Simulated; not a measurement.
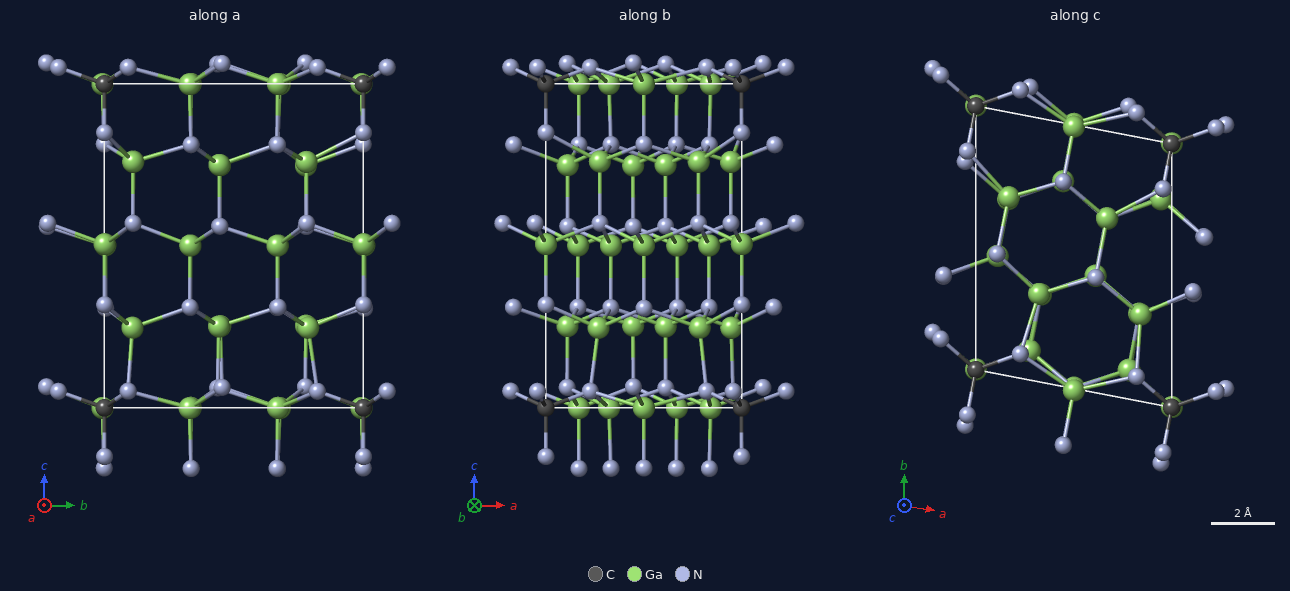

View along the a axis, along the b axis and along the c axis, drawn as a ball-and-stick model. The box is the cell (the run's own, in a reduced setting); atoms on or close to its faces, edges and corners are drawn wherever they repeat. Some neighbours outside the box are added.

Cell parameters: a = 6.360 Å, b = 8.413 Å, c = 10.332 Å, α = 90.00°, β = 90.00°, γ = 100.89°.

The composition is Ga₂₃CN₂₄.

How many neighbours does Ga have, and of what kind?

Four N in a distorted tetrahedral arrangement at about 1.9 to 2.1 Å.

What does the coordination shell of C look like?

Each C has four N in a tetrahedral arrangement at about 1.6 Å.

Describe the connectivity.

The bonds build a three-dimensional framework.

Starting structure: a structure as deposited in the Crystallography Open Database, repeated into a supercell with a point defect put in. The atoms were relaxed in a fixed cell with the program, DFT, PBE, plane-wave PAW, scalar-relativistic.

Timing: the run behind this (48 atoms in its input) needed 10 min of wall time on 4 threads of Arm Neoverse V1, with a peak memory of 4.1 GiB. The host was shared with other jobs. The program was a development build.
